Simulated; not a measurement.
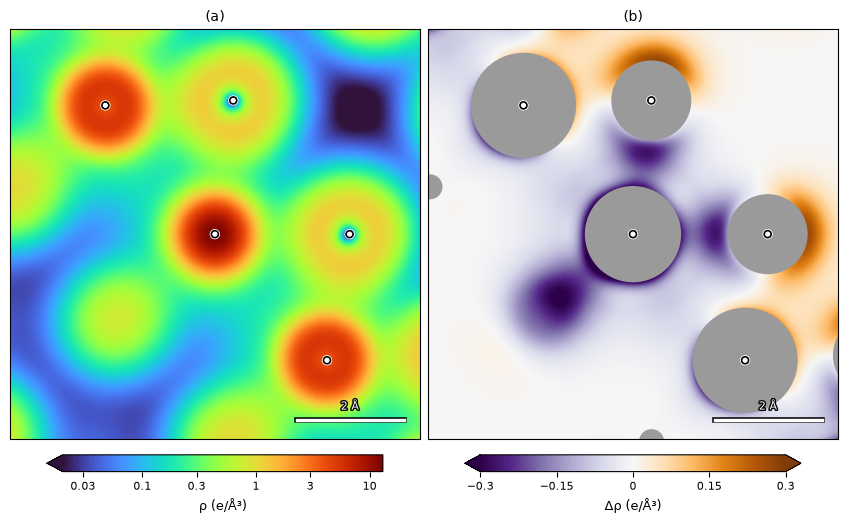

A point defect in WS2, in a 48-site supercell (relaxed): (a) valence pseudo-density and (b) its difference from the perfect crystal, on a plane through the defect site (centre) and two of its neighbours; periodic copies of the defect may show near the edges. Circles mark nuclei; grey discs cover the cores in (b).

Host space group R3m; k mesh 2×1×1, Gaussian smearing of 0.05 eV; spin-polarised. Periodic copies of the defect are only 6.3 Å apart, so its states may overlap. The defect started at one place with small seeded moments; other sites and spin states weren't tried.

Method: DFT PBE, scalar-relativistic, plane waves, PAW.

Q: Which defect is it: a tungsten vacancy, In on a tungsten site or interstitial H?

A: In on a tungsten site: the site holds an atom whose density differs from that of its host twins. Counted by group (filled d shells left out), the cell holds 3 valence electrons fewer than the perfect one, and no moment. The electron count is odd, yet no moment remains: both spins share partly filled bands (by smearing, or filled at some k-points only), which isn't shown to be the ground state.

Time and hardware: 3 timed runs behind this (inputs of 48 atoms) took 3.9 s to 2.3 min of wall time each, on 4 threads of Intel Xeon 6975P-C (Granite Rapids). Launch command: `dft run input.yaml --threads 4 --pin off --max-ram 10240MiB --backend cpu --events-out ev --progress --plain --runs-dir out`. The machines were shared, so the times are rough. The program was a development build.
